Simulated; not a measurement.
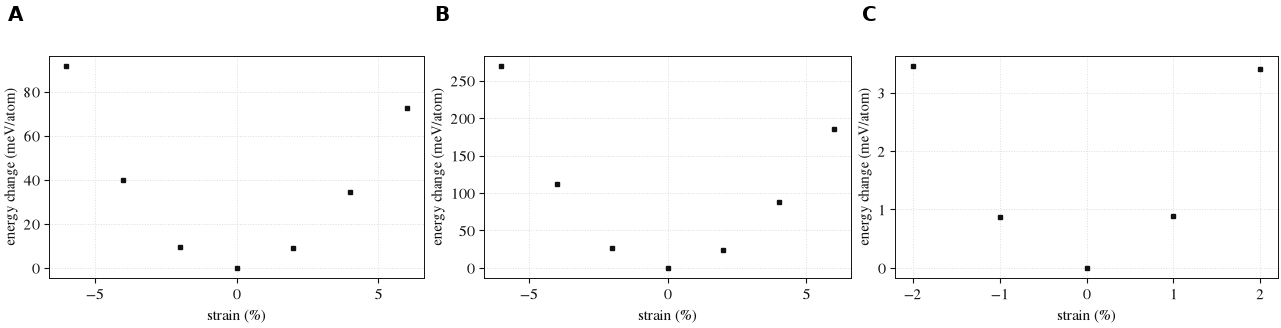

Each panel shows the energy change against strain for one of these solids: AlGaN₂, P3m1 (No. 156), 10.6 Å³/atom, strain kind isotropic; SiO₂, P6_422 (No. 181), 13.5 Å³/atom, strain kind clamped c; SnO₂, P4_2/mnm (No. 136), 11.9 Å³/atom, strain kind biaxial ab.

Method: energy, stress and cell of a relaxed crystal along a series of strains, atoms and what the cell freedom names relaxed within the symmetry; stress is positive in compression; plane waves with PAW datasets, Γ-centred k mesh; energies extrapolated to zero smearing. Level: LDA, no spin polarisation.

> Match the panels to the solids.

A is SnO₂ (energy change from 0.00 meV/atom to 91.79 meV/atom); B is AlGaN₂ (energy change from 0 meV/atom to 270 meV/atom); C is SiO₂ (energy change from 0.00 meV/atom to 3.46 meV/atom).

Time and hardware: 19 timed runs behind this took 2.7 to 49 s of wall time each (median 19 s), on 1 to 2 threads of Intel Xeon at 2.5 GHz (Skylake/Cascade Lake) or virtual AMD Turin (Zen 5). Shared hosts; development build.
